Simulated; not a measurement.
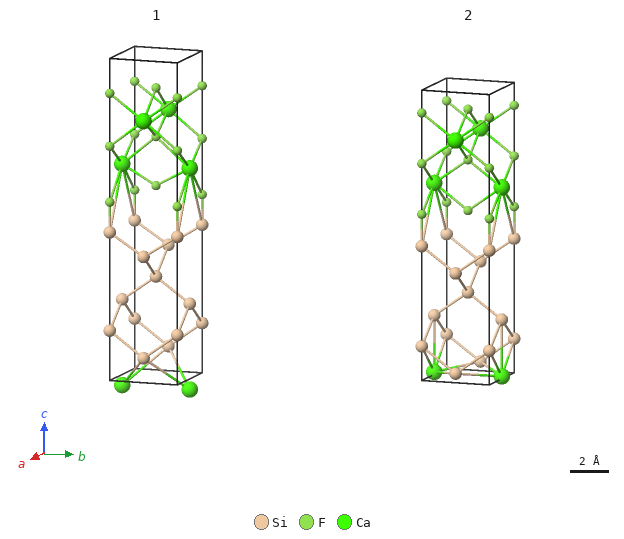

Two geometries of an interface cell of composition CaSi2F2, drawn at one scale. One is the start of a relaxation, the other its converged end. The picture is a ball-and-stick view of the cell of the calculation, seen slightly off an axis.

Level of theory: DFT PBE, scalar-relativistic, plane waves, PAW. Set-up: plane-wave cutoff 420 eV; k-point mesh 7 × 7 × 2; occupations gaussian; smearing width 0.05 eV; no spin polarisation; cell relaxed at fixed a, b, gamma, alpha, beta; force threshold 0.02 eV/Å; at most 70 steps.

Which geometry has the lower energy?

Structure 1 is the relaxed one. Case: film shifted by (0, 0) in the plane. The largest move relative to the cell is that of a Si atom, 0.78 Å along +c. By element the largest moves are Si 0.78 Å, Ca 0.73 Å, F 0.53 Å. Cell: a = b unchanged at 3.868 Å, c 15.856 → 17.588 Å (+10.9 %). Volume +10.9 %. Some distances before and after: Ca–Si 3.095 → 4.682 Å, Ca–Si 3.127 → 4.638 Å, Ca–Si 2.593 → 3.824 Å, Ca–Si 2.759 → 3.338 Å. Near contacts open: Ca–Si (2.59 → 3.82 Å), Ca–Si (3.10 → 4.68 Å), Ca–Si (3.13 → 4.64 Å). Bond angles that change, for instance: Ca–Si–Ca 165.0° → 110.0°, Si–Si–Ca 60.2° → 82.1°, Ca–Si–Ca 89.0° → 70.8°. After 11 accepted moves (13 points after the start) the energy has fallen by 3.890 eV per cell of the calculation. The largest force component goes from 3.1 to 0.014 eV/Å. The pressure goes from 5.66 to −0.33 GPa. The SCF was repeated twice at an unchanged geometry on a basis and grid sized afresh for the cell, which shifted the energy by 0.115 eV per cell of the calculation at most. Cost: 6.7 min on 4 threads of Intel(R) Xeon(R) Processor @ 2.50GHz (Skylake/Cascade Lake), with other jobs on the host, peak memory 0.93 GiB.
